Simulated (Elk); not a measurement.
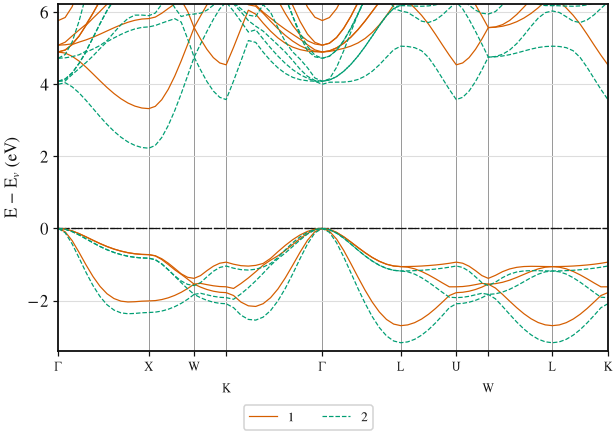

Band structures of rocksalt CaS, space group Fm-3m, 2 atoms in the primitive cell (cubic a = 5.686 Å), by two methods on the same cell. Each is counted from its own valence-band top.

### Which curve is which? The methods: PBEsol, TB-mBJ.

1 is TB-mBJ; 2 is PBEsol. TB-mBJ gives a gap of 3.32 eV along the path and PBEsol gives a gap of 2.23 eV along the path.

Settings. TB-mBJ: all-electron APW+lo, no spin polarisation, no spin-orbit coupling, 8×8×8 k mesh, Fermi-Dirac smearing of 0.05 eV (Elk 11.2.3 (patched build)). PBEsol: all-electron APW+lo, no spin polarisation, no spin-orbit coupling, 8×8×8 k mesh, Fermi-Dirac smearing of 0.05 eV (Elk 11.2.3 (patched build)).

Bands are joined in order of energy. LDA, GGA and most meta-GGA functionals understate gaps. TB-mBJ: this is a model potential without an energy functional, so only levels have meaning.

Wall-clock times with 2 atoms in the input: PBEsol band structure, 6.9 s; TB-mBJ band structure, 28 s. They ran on 4 threads of Arm Neoverse V1. Launch command: `OMP_NUM_THREADS=4 elk`. Each time covers all that its run computed. The hosts were shared with other jobs.
